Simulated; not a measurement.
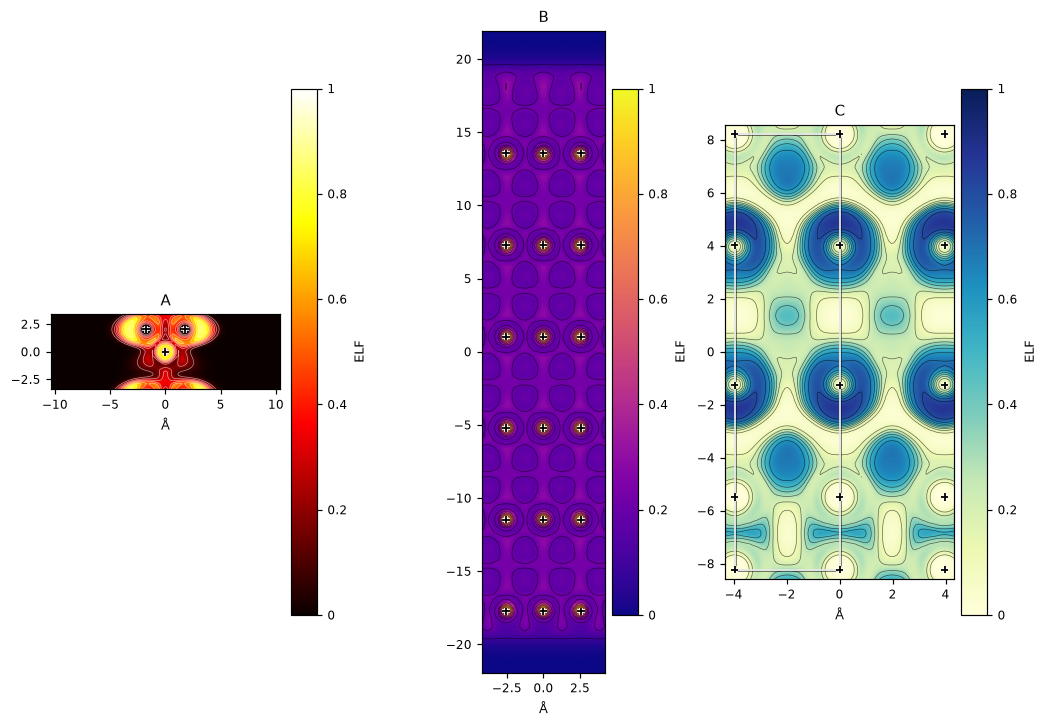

The ELF of 3 systems, each on a plane through atoms (crosses mark nuclei in the plane).

Level of theory: DFT LDA, scalar-relativistic, plane waves, PAW.

System 1: Te2Mo, the (110) plane of the conventional cell. Space group P-6m2; a generated structure, not necessarily the stable one; computed without spin polarisation.

System 2: Cu (slab), the (010) plane of the calculation cell, a cut from vacuum to vacuum. Computed without spin polarisation.

```
CELL_PARAMETERS angstrom
2.55600 0.00000 0.00000
-1.27800 2.21356 0.00000
0.00000 0.00000 94.75800
ATOMIC_POSITIONS crystal
Cu 0.00000 0.00000 0.08443
Cu 0.33333 0.66667 0.10645
Cu 0.66667 0.33333 0.12847
Cu 0.00000 0.00000 0.15050
Cu 0.33333 0.66667 0.17252
Cu 0.66667 0.33333 0.19455
Cu 0.00000 0.00000 0.21657
Cu 0.33333 0.66667 0.23860
Cu 0.66667 0.33333 0.26062
Cu 0.00000 0.00000 0.28265
Cu 0.33333 0.66667 0.30467
Cu 0.66667 0.33333 0.32670
Cu 0.00000 0.00000 0.34872
Cu 0.33333 0.66667 0.37074
Cu 0.66667 0.33333 0.39277
Cu 0.00000 0.00000 0.41479
Cu 0.33333 0.66667 0.43682
Cu 0.66667 0.33333 0.45884
```

System 3: InSe, the (100) plane of the conventional cell. Space group P6₃/mmc.

```
In Se
1.0
     3.96711    0.00000    0.00000
    -1.98355    3.43562    0.00000
     0.00000    0.00000   16.45574
In Se
4 4
Direct
  0.33333 0.66667 0.16667
  0.66667 0.33333 0.66667
  0.33333 0.66667 0.33333
  0.66667 0.33333 0.83333
  0.33333 0.66667 0.58944
  0.66667 0.33333 0.08944
  0.33333 0.66667 0.91056
  0.66667 0.33333 0.41056
```

### Match each panel to its system.

Panel A is system 1, Te2Mo: the plane holds Mo and Te. Te–Mo (2.70 Å): the ELF is about 0.55 at the midpoint. Panel B is system 2, Cu: the plane holds Cu. Cu–Cu (2.56 Å): the ELF is about 0.25 at the midpoint; no localised pair shows between them. Panel C is system 3, InSe: the plane holds In and Se. In–In (2.74 Å): the ELF reaches about 0.50 near the midpoint.

Wall time of the runs: LDA relaxation (3 atoms), 9.1 s; LDA cell relaxation (8 atoms), 26 s; LDA single point (18 atoms), 96 s. They ran on 8 threads of Arm Neoverse V2. Launch command of the longest: `dft run input.yaml --threads 8 --pin off --max-ram 30720MiB --backend cpu --events-out ev --progress --plain --runs-dir out`. This isn't a like-for-like benchmark. The hosts were shared with other jobs. The program was a development build.
